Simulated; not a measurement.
Ga17BiN18 (cell with a defect)

Input

```
crystal:
  lattice:
    - [4.8275356946, 2.7871790329, 5.2431089265]
    - [-4.8275356947, 2.7871790328, 5.2431089265]
    - [1.0e-10, -5.5743580657, 5.2431089265]
  atoms:
    - { symbol: Bi, position: [0.3886005034, 0.3886005034, 0.7219338368] }
    - { symbol: Ga, position: [0.3886005034, 0.7219338368, 0.3886005034] }
    - { symbol: Ga, position: [0.7219338368, 0.0552671701, 0.7219338368] }
    - { symbol: Ga, position: [0.3886005034, 0.0552671701, 0.0552671701] }
    - { symbol: Ga, position: [0.7219338368, 0.3886005034, 0.3886005034] }
    - { symbol: Ga, position: [0.0552671701, 0.7219338368, 0.7219338368] }
    - { symbol: Ga, position: [0.7219338368, 0.7219338368, 0.0552671701] }
    - { symbol: Ga, position: [0.0552671701, 0.0552671701, 0.3886005034] }
    - { symbol: Ga, position: [0.0552671701, 0.3886005034, 0.0552671701] }
    - { symbol: Ga, position: [0.444156059, 0.7774893923, 0.7774893923] }
    - { symbol: Ga, position: [0.444156059, 0.1108227256, 0.444156059] }
    - { symbol: Ga, position: [0.7774893923, 0.444156059, 0.7774893923] }
    - { symbol: Ga, position: [0.444156059, 0.444156059, 0.1108227256] }
    - { symbol: Ga, position: [0.7774893923, 0.7774893923, 0.444156059] }
    - { symbol: Ga, position: [0.1108227256, 0.1108227256, 0.7774893923] }
    - { symbol: Ga, position: [0.7774893923, 0.1108227256, 0.1108227256] }
    - { symbol: Ga, position: [0.1108227256, 0.444156059, 0.444156059] }
    - { symbol: Ga, position: [0.1108227256, 0.7774893923, 0.1108227256] }
    - { symbol: "N", position: [0.5141772744, 0.5141772744, 0.8475106077] }
    - { symbol: "N", position: [0.5141772744, 0.8475106077, 0.5141772744] }
    - { symbol: "N", position: [0.8475106077, 0.180843941, 0.8475106077] }
    - { symbol: "N", position: [0.5141772744, 0.180843941, 0.180843941] }
    - { symbol: "N", position: [0.8475106077, 0.5141772744, 0.5141772744] }
    - { symbol: "N", position: [0.180843941, 0.8475106077, 0.8475106077] }
    - { symbol: "N", position: [0.8475106077, 0.8475106077, 0.180843941] }
    - { symbol: "N", position: [0.180843941, 0.180843941, 0.5141772744] }
    - { symbol: "N", position: [0.180843941, 0.5141772744, 0.180843941] }
    - { symbol: "N", position: [0.2363994966, 0.5697328299, 0.5697328299] }
    - { symbol: "N", position: [0.2363994966, 0.9030661632, 0.2363994966] }
    - { symbol: "N", position: [0.5697328299, 0.2363994966, 0.5697328299] }
    - { symbol: "N", position: [0.2363994966, 0.2363994966, 0.9030661632] }
    - { symbol: "N", position: [0.5697328299, 0.5697328299, 0.2363994966] }
    - { symbol: "N", position: [0.9030661632, 0.9030661632, 0.5697328299] }
    - { symbol: "N", position: [0.5697328299, 0.9030661632, 0.9030661632] }
    - { symbol: "N", position: [0.9030661632, 0.2363994966, 0.2363994966] }
    - { symbol: "N", position: [0.9030661632, 0.5697328299, 0.9030661632] }
  host:
    lattice:
      - [3.2183571298, 0.0, 0.0]
      - [-1.6091785649, 2.7871790328, 0.0]
      - [0.0, 0.0, 5.2431089265]
    atoms:
      - { symbol: Ga, position: [0.6666666667, 0.3333333333, 0.4991348436] }
      - { symbol: Ga, position: [0.3333333333, 0.6666666667, 0.9991348436] }
      - { symbol: "N", position: [0.6666666667, 0.3333333333, 0.8758651564] }
      - { symbol: "N", position: [0.3333333333, 0.6666666667, 0.3758651564] }
basis:
  ecutwfc: 420
  xc_grid: 2
kpoints:
  mp_grid: { grid: [2, 2, 2], shift: [0.5, 0.5, 0.5] }
hamiltonian:
  xc: pbe
scf:
  occupations: { method: gaussian, width: 0.02 }
output:
  forces: true
  stress: false
  eigenvalues: true
  charged_corrections: { defect_position: [0.3886005, 0.3886005, 0.72193384] }
  write_density: true
  write_potential: true
  elf: true
  volumetric_format: npy
relax:
  adjacent_minimum: "off"
  f_tol: 0.03
  max_steps: 40
```

Run with:

```sh
dft run input.yaml --threads 8 --pin off --max-ram 16384MiB --backend cpu --events-out ev --progress --plain --runs-dir out
```

The fields are those of the relaxed geometry.

Method: DFT PBE, scalar-relativistic, plane waves, PAW.

In a PAW calculation such maps are meaningful between the atoms, not at the nuclei.

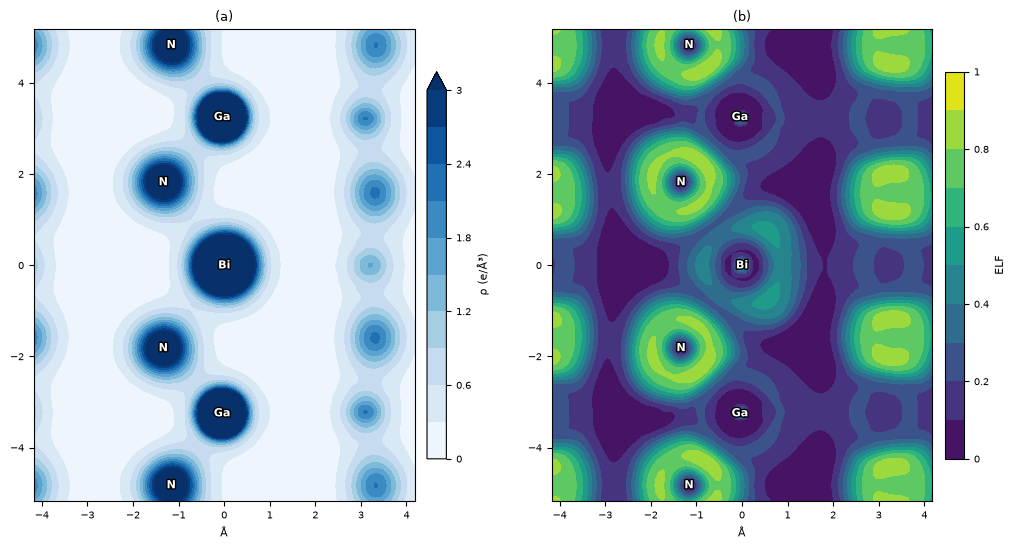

Figure 1. (a) valence electron density; (b) ELF on the (110) plane of the calculation cell.

Question: Read the bonding off the picture.

Answer: The plane passes through Bi, Ga and N nuclei.
Atoms just off the plane (Ga, 0.6 Å away and N, 0.5 Å away) can leave unmarked features too.
Ga–N (1.93 Å): ρ is about 0.76 e/Å³ halfway; the ELF peaks at about 0.85 in the valence shell of N, 0.7 Å from its nucleus, and is about 0.45 at the midpoint.
Bi–N (2.26 Å): the density is about 0.6 e/Å³ at the midpoint; the ELF peaks at about 0.80 in the valence shell of N, 0.6 Å from its nucleus, and is about 0.30 at the midpoint.
Ga–N (1.94 Å): the density is about 0.76 e/Å³ at the midpoint; the ELF peaks at about 0.85 in the valence shell of N, 0.7 Å from its nucleus, and is about 0.50 at the midpoint.
Between the atoms the lowest density in this plane is 0.02 e/Å³.
The features right at Bi lie inside the PAW spheres, where the map follows smoothed inner orbitals and isn't to be read closely.

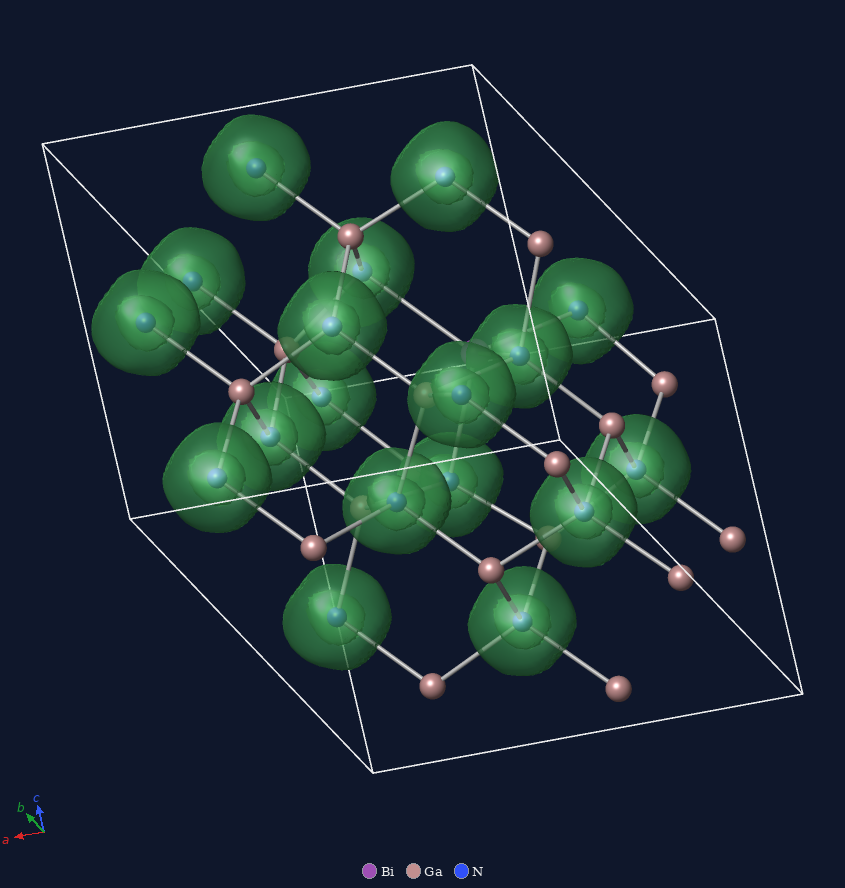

Figure 2. Isosurface of the electron localisation function at 0.7 (green), seen at an oblique angle. Core shells and regions of very low density are left out. Sticks mark near contacts.

Question: Identify the bonds, lone pairs and shells in this picture.

Answer: The ELF exceeds this value in 18 regions wrapped around N (the valence shell of each), counted in one cell of 36 atoms. Regions shared between cells count once.


Ga–N (1.92 Å): the ELF peaks at about 0.85 in the valence shell of N, 0.6 Å from its nucleus, and is about 0.45 at the midpoint.

Question: Does the calculation give a band gap?

Answer: It is gapped, with a Kohn–Sham gap of 1.7 eV on the k-point mesh, an upper bound to the gap of this method.

Timing: the PBE relaxation behind this (36 atoms in its input) took 35 s on 8 threads of Arm Neoverse V1, with a peak memory of 1 GiB. The machine was shared, so the time is rough. The program was a development build.
